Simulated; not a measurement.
# Calculations on AlIn₂N₃

Part 1: Relaxation

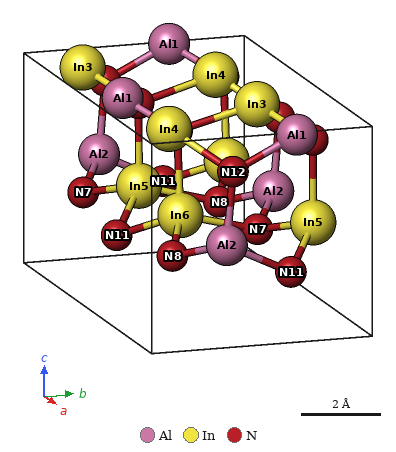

This is the input geometry for a relaxation of solid AlIn2N3 (set up in Cmc2_1). Style: ball-and-stick. Shown: the conventional cell (2 times the calculation's cell), slightly off an axis. Lengths and directions refer to the drawn axes.

All numbers below come from DFT PBEsol, scalar-relativistic, plane waves, PAW.

Input
```yaml
crystal:
  lattice:
    - [5.1481021059, -2.9628729689, 0.0]
    - [5.1481021059, 2.9628729689, 0.0]
    - [0.0, 0.0, 5.500038]
  atoms:
    - { symbol: Al, position: [0.341243, 0.658757, 0.989218] }
    - { symbol: Al, position: [0.658757, 0.341243, 0.489218] }
    - { symbol: In, position: [0.988295, 0.335413, 0.987121] }
    - { symbol: In, position: [0.664587, 0.011705, 0.987121] }
    - { symbol: In, position: [0.011705, 0.664587, 0.487121] }
    - { symbol: In, position: [0.335413, 0.988295, 0.487121] }
    - { symbol: "N", position: [0.968855, 0.332959, 0.385637] }
    - { symbol: "N", position: [0.667041, 0.031145, 0.385637] }
    - { symbol: "N", position: [0.031145, 0.667041, 0.885637] }
    - { symbol: "N", position: [0.332959, 0.968855, 0.885637] }
    - { symbol: "N", position: [0.368643, 0.631357, 0.337266] }
    - { symbol: "N", position: [0.631357, 0.368643, 0.837266] }
basis:
  ecutwfc: 420
kpoints:
  mp_grid: { grid: [6, 6, 6] }
hamiltonian:
  xc: pbesol
scf:
  occupations: { method: gaussian, width: 0.02 }
output:
  forces: true
  stress: true
  eigenvalues: true
relax:
  adjacent_minimum: "off"
  f_tol: 0.005
  max_steps: 80
  cell: { stress_tol: 0.05 }
```

Run as
```bash
dft run input.yaml --threads 2 --pin off --max-ram 5120MiB --backend cpu --events-out ev --progress --plain --runs-dir out
```

### Predict the outcome.

The largest moves relative to the cell, 0.011 Å, are those of N11 and N12. N12 goes along [0 −1 1]. By element the largest moves are N 0.011 Å, Al 0.003 Å, In 0.002 Å. The drawn cell changes as follows: a 10.296 → 10.187 Å (−1.1 %), b 5.926 → 5.863 Å (−1.1 %), c 5.500 → 5.445 Å (−1.0 %); the volume changes by −3.1 %. Some distances before and after: In3–N12 2.189 → 2.161 Å, In3–N10 2.183 → 2.155 Å, In3–N7 2.195 → 2.168 Å, In3–N9 2.182 → 2.154 Å. The space group stays Cmc2_1 (No. 36). After 4 accepted moves (6 points after the start) the energy has fallen by 83.1 meV per cell of the calculation. The largest force component goes from 0.15 to 0.001 eV/Å. Pressure: −4.61 GPa at the start and −0.01 GPa at the end. The SCF was repeated twice at an unchanged geometry on a basis and grid sized afresh for the cell, which shifted the energy by 11.7 meV per cell of the calculation at most.

History of the run:

```json
{"step": "0", "E − E(0), meV/atom": "0.00", "largest force component, eV/Å": "0.1533", "pressure, GPa": "-4.61", "volume, Å³/atom": "13.982", "note": ""}
{"step": "1", "E − E(0), meV/atom": "-7.75", "largest force component, eV/Å": "0.0934", "pressure, GPa": "0.16", "volume, Å³/atom": "13.546", "note": ""}
{"step": "2", "E − E(0), meV/atom": "-7.86", "largest force component, eV/Å": "0.0312", "pressure, GPa": "-0.11", "volume, Å³/atom": "13.568", "note": ""}
{"step": "3", "E − E(0), meV/atom": "-7.89", "largest force component, eV/Å": "0.0031", "pressure, GPa": "-0.02", "volume, Å³/atom": "13.560", "note": ""}
{"step": "4", "E − E(0), meV/atom": "-6.92", "largest force component, eV/Å": "0.0031", "pressure, GPa": "-0.13", "volume, Å³/atom": "13.560", "note": "same geometry, new basis"}
{"step": "5", "E − E(0), meV/atom": "-6.95", "largest force component, eV/Å": "0.0010", "pressure, GPa": "0.00", "volume, Å³/atom": "13.550", "note": ""}
{"step": "6", "E − E(0), meV/atom": "-6.92", "largest force component, eV/Å": "0.0010", "pressure, GPa": "-0.01", "volume, Å³/atom": "13.550", "note": "same geometry, new basis"}
```

After the run, drawn alike:

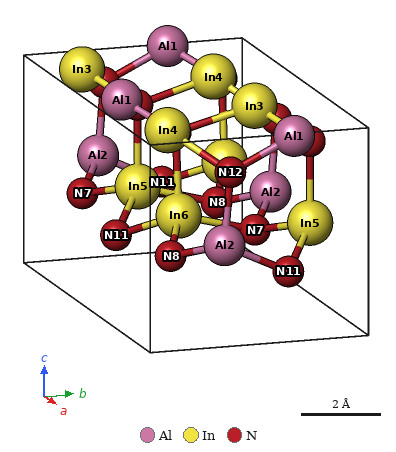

Part 2: A change

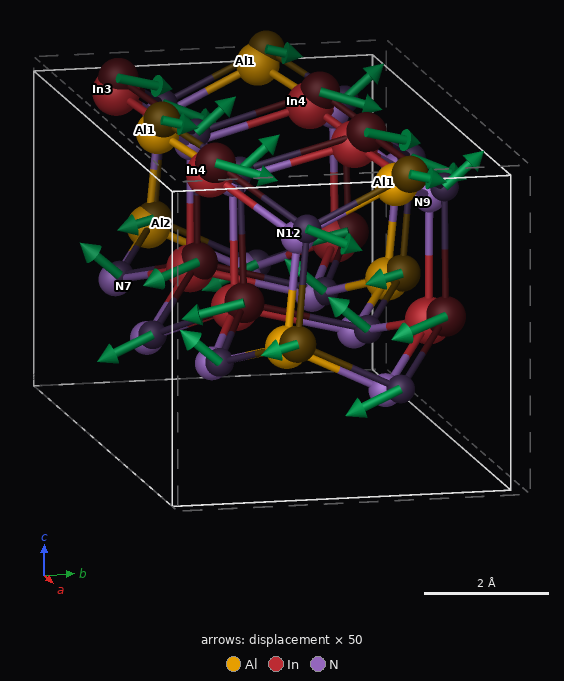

Crystalline AlIn2N3 (set up in Cmc2_1), drawn pale, and a changed version of it, drawn solid. The green arrows show how the atoms are displaced (without the part that the change of the cell carries along), magnified 50 times. The picture is a ball-and-stick view of the conventional cell (2 times the calculation's cell), seen slightly off an axis. Lengths and directions refer to the drawn axes.

Method: DFT PBEsol, scalar-relativistic, plane waves, PAW. Set-up: plane-wave cutoff 420 eV; k-point mesh 6 × 6 × 6; occupations gaussian; smearing width 0.02 eV; no spin polarisation.

What was done to the structure, and with what result?

The crystal is put under a hydrostatic pressure of 25 GPa. Cell and atoms are relaxed at that pressure. It costs 110 meV per atom. Pressure: 0.0 GPa before, 25.0 GPa after. The volume changes by −11.6 %, with a 10.187 → 9.805 Å (−3.7 %), b 5.863 → 5.632 Å (−3.9 %), c 5.445 → 5.207 Å (−4.4 %). The largest moves relative to the cell, 0.021 Å, are those of In atoms. Largest moves by element: In 0.021 Å, N 0.020 Å, Al 0.013 Å. Some distances before and after: In–N 2.157 → 2.070 Å, Al–N 1.908 → 1.822 Å, Al–N 1.895 → 1.817 Å, In–N 2.168 → 2.090 Å. The space group stays Cmc2_1 (No. 36).

Part 3: Series

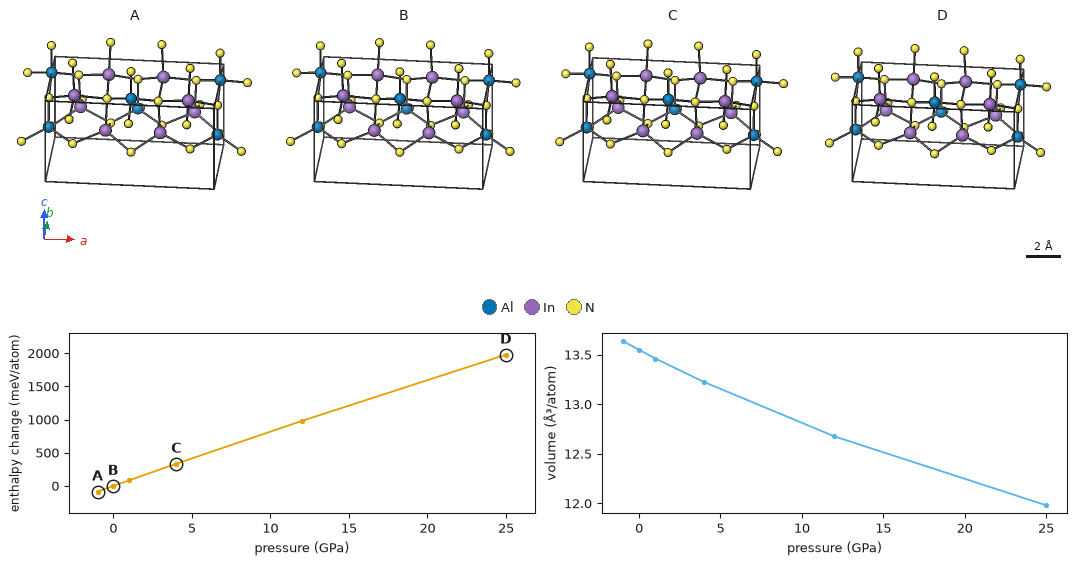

Members of a series of calculations on a crystal of AlIn₂N₃ (set up in Cmc2_1), marked on the first curve. A ball-and-stick model of the conventional cell (2 times the calculation's cell), seen from a free direction. Lengths and directions refer to the drawn axes.

Level of theory: DFT PBEsol, scalar-relativistic, plane waves, PAW. Set-up: plane-wave cutoff 420 eV; k-point mesh 6 × 6 × 6; occupations gaussian; smearing width 0.02 eV; no spin polarisation.

### Describe the series.

The structure is relaxed at several pressures. A (pressure −1.0 GPa): enthalpy change −84.8 meV/atom, volume 13.64 Å³ per atom. B (pressure 0.0 GPa): enthalpy change 0.0 meV/atom, volume 13.55 Å³ per atom. C (pressure 4.0 GPa): enthalpy change 334 meV/atom, volume 13.22 Å³ per atom. D (pressure 25.0 GPa): enthalpy change 1979 meV/atom, volume 11.98 Å³ per atom. The rest compares A with D. Cell: a 10.208 → 9.805 Å (−3.9 %), b 5.875 → 5.632 Å (−4.1 %), c 5.458 → 5.207 Å (−4.6 %). Volume −12.2 %. Near-neighbour distances before and after: In–N 2.161 → 2.070 Å, Al–N 1.913 → 1.822 Å, Al–N 1.900 → 1.817 Å.

Cost: 5 of the runs behind this (inputs of 12 atoms) took 91 s to 2 min of wall time each (median 93 s), on 2 threads of Arm Neoverse V2. The hosts were shared, so the times are rough. The program was a development build.
